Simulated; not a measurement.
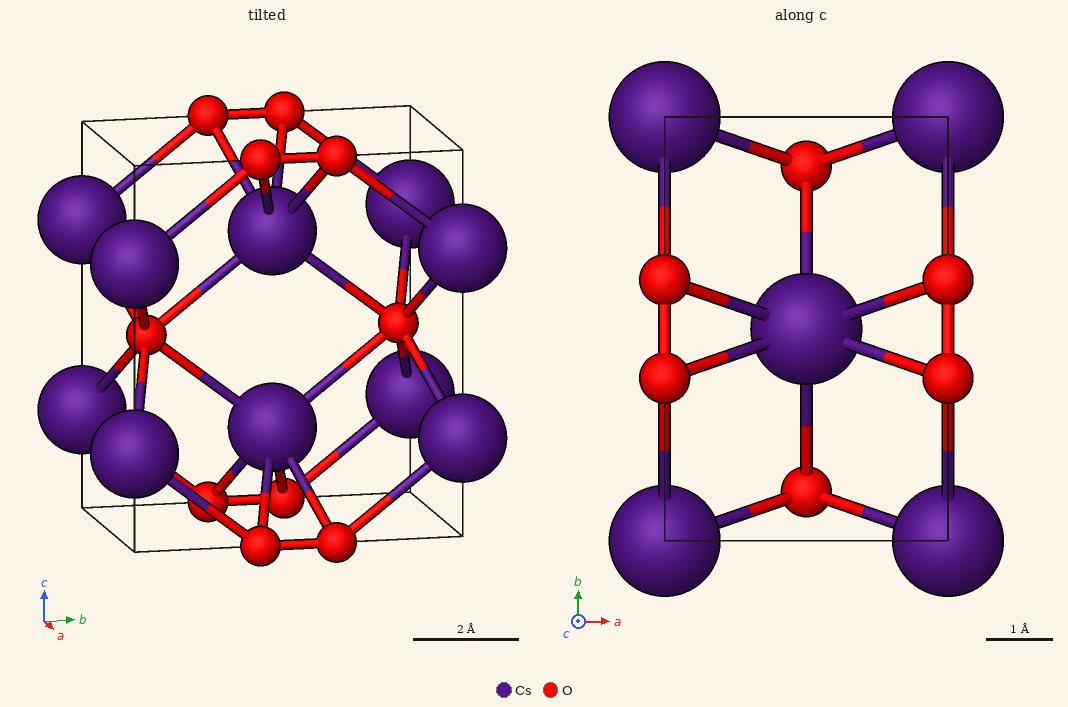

Ball-and-stick representation of a periodic structure, projected slightly off an axis and along the c axis. The conventional unit cell is outlined; an atom on or near a face, edge or corner is repeated at each equivalent position.

CsO, space group Immm (No. 71), a = 4.316 Å, b = 6.456 Å, c = 7.548 Å, α = 90.00°, β = 90.00°, γ = 90.00°. The initial geometry was a structure listed in the Materials Project. Earlier steps of the study may have refined or changed the cell and positions. A calculation with the program used it as input.

This one geometry was computed with an electronic-structure code (DFT, plane waves, PAW) at four levels of theory: PBE with spin-orbit coupling, PBE, r2SCAN and LDA. It was relaxed beforehand with r2SCAN.

Which level gives the highest pressure at this volume, and what does that say about its equilibrium volume?

Highest: PBE with spin-orbit coupling (1.1 GPa) and PBE (1.2 GPa), which points to the largest equilibrium volume. Lowest, with the smallest volume: LDA (-3.2 GPa). Levels within 0.5 GPa of each other can't be told apart.

How does the band gap change with the level of theory?

LDA: a gap of 1.51 eV, indirect; PBE with spin-orbit coupling: a gap of 1.75 eV, indirect; PBE: a gap of 1.75 eV, indirect; r2SCAN: a gap of 2.13 eV, indirect.

Collect the results in a table.

| level | cutoff (eV) | k-mesh of the run's cell | gap (eV) | pressure (GPa) |
| --- | --- | --- | --- | --- |
| PBE with spin-orbit coupling | 420 | 8×8×8 | 1.75 | 1.1 |
| PBE | 420 | 8×8×8 | 1.75 | 1.2 |
| r2SCAN | 500 | 8×8×8 | 2.13 | 0.0 |
| LDA | 420 | 8×8×8 | 1.51 | -3.2 |

Gaps are taken on the k-mesh, the band path or extra points of each run.

Run times: 4 timed runs behind this (inputs of 4 atoms) took 7 to 48 s of wall time each, on 2 threads of Arm Neoverse V2. For example: LDA single point, 7 s; PBE band structure, 7.9 s; r2SCAN single point, 15 s. Launch command: `dft run input.yaml --threads 2 --pin off --max-ram 2211MiB --backend cpu --events-out ev --progress --plain --runs-dir out`. This isn't a like-for-like benchmark. The hosts were shared, and the program was a development build.
